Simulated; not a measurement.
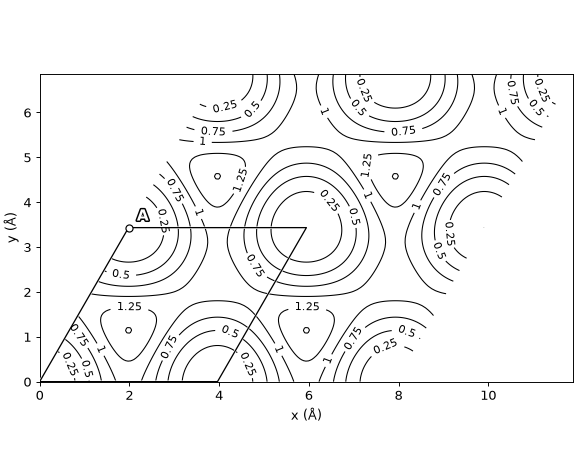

InGaP2 (R3m, No. 160; 12 atoms in the cell). Gamma surface: rigid slide across a plane, one fault a cell; the plane is (0 0 −1) of the conventional cell, and the faces at the cut hold In and P. Places are given modulo a cell vector. The map is drawn in real space over the plane of the slide. Nothing is relaxed (rigid halves, spacing across the cut fixed). The scan uses a 6 × 6 grid; 10 points were computed and 26 follow by symmetry. Energies are in J/m², from the lowest grid point. The calculation used DFT LDA, scalar-relativistic, plane waves, PAW. Settings: cutoff 420 eV, k-mesh 8×8×2 in the order of the run's cell vectors, gaussian smearing 0.05 eV, no spin polarisation.

Drawn: contour lines labelled in J/m², the outline of one cell of the 2 × 2 shown, the point A. Between grid points the surface is interpolated.

> What is the easiest way out of the well at A, and how high is the barrier?

The easiest path leads from the well at (0/6, 0/6) of the cell vectors to its copy one period on. Its highest point lies about 1 J/m² above the bottom of the first well on the interpolated surface, at about (0.55, 0.90) of the cell vectors. The start is the relaxed structure and all else is held, so a fully relaxed path at this level can only be lower.

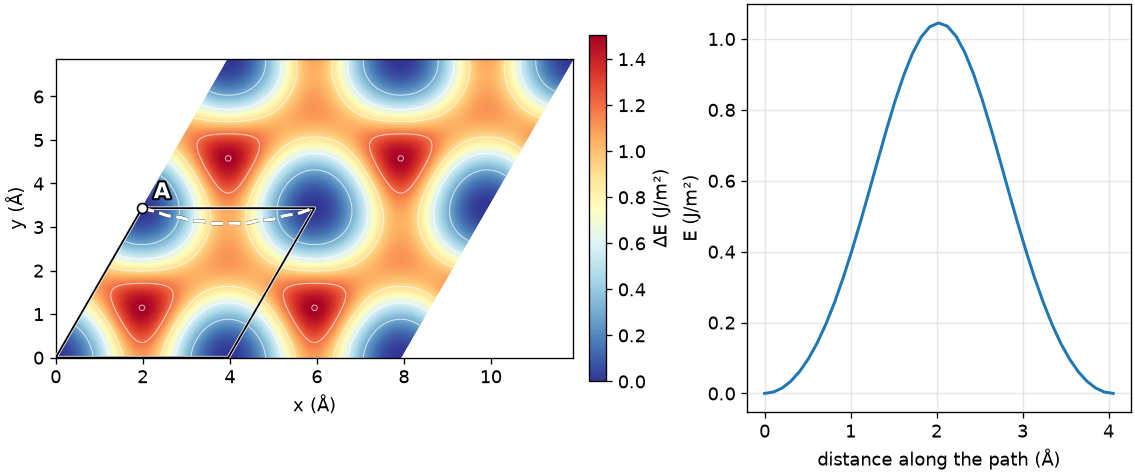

The picture shows a smooth colour map with a few white contour lines, a line along the lowest path, the outline of one cell of the 2 × 2 shown, the energy along the path at the right. Between grid points the surface is interpolated.

PAW datasets: the set soft_1.

Run time: the run behind this (12 atoms in its input) took 17 min of wall time on 2 threads of Arm Neoverse N1. Command: `dft run input.yaml --threads 2 --pin off --max-ram 4096MiB --backend cpu --events-out ev --progress --plain --runs-dir out`. The host was shared with other jobs. The program was a development build.
